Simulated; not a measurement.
System: NiH₂O₂, space group P-3m1 (No. 164).

The given structure:
```
CELL_PARAMETERS angstrom
3.16209 0.00000 0.00000
-1.58104 2.73845 0.00000
0.00000 0.00000 4.50378
ATOMIC_POSITIONS crystal
Ni 0.00000 0.00000 0.00000
H 0.33333 0.66667 0.44245
H 0.66667 0.33333 0.55755
O 0.33333 0.66667 0.22687
O 0.66667 0.33333 0.77313
```

Computed with an electronic-structure code: plane-wave density functional theory, PAW datasets, Gaussian smearing 0.05 eV: exact-exchange functionals without U on one cell and mesh, beside the semilocal answer with the U of the atom table. All runs: collinear spin. The state reached is ferromagnetic.

| setting | value |
| --- | --- |
| k mesh | 4×4×4 |

The semilocal start, PBE+U, gives a gap of 3.20 eV; key: 1 = B3LYP; 2 = PBE0+D4; 3 = HSE06 form (fraction 0.15).

Describe the result: the band gap by functional.

No. 3 gives 3.537 eV, no. 1 4.863 eV and no. 2 5.364 eV.

```json
{"functional": "no. 1", "band gap (eV)": "4.863", "pressure (GPa)": "0.0", "largest site moment (μB)": "1.71"}
{"functional": "no. 2", "band gap (eV)": "5.364", "pressure (GPa)": "-6.1", "largest site moment (μB)": "1.74"}
{"functional": "no. 3", "band gap (eV)": "3.537", "pressure (GPa)": "-2.0", "largest site moment (μB)": "1.69"}
```

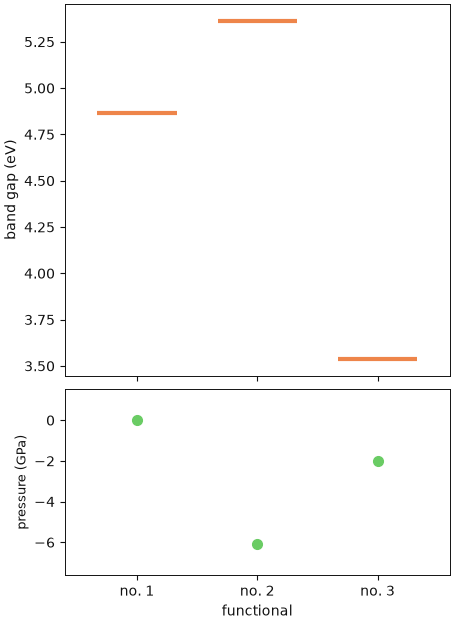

Limits of the calculation: coarse k-point mesh; not tested for a lower state; state of the open shells carried from another run; stress loosely converged.

Cost: 4 timed runs behind this (inputs of 5 atoms) took 1.1 to 14 s of wall time each, on 4 threads of Arm Neoverse V2. Among them: PBE+U single point, 1.1 s; B3LYP single point, 14 s. Launch command: `dft run input.yaml --threads 4 --pin off --max-ram 8192MiB --backend cpu --events-out ev --progress --plain --runs-dir out`. The times give a sense of scale, and aren't a controlled comparison. The hosts were shared, and the program was a development build.
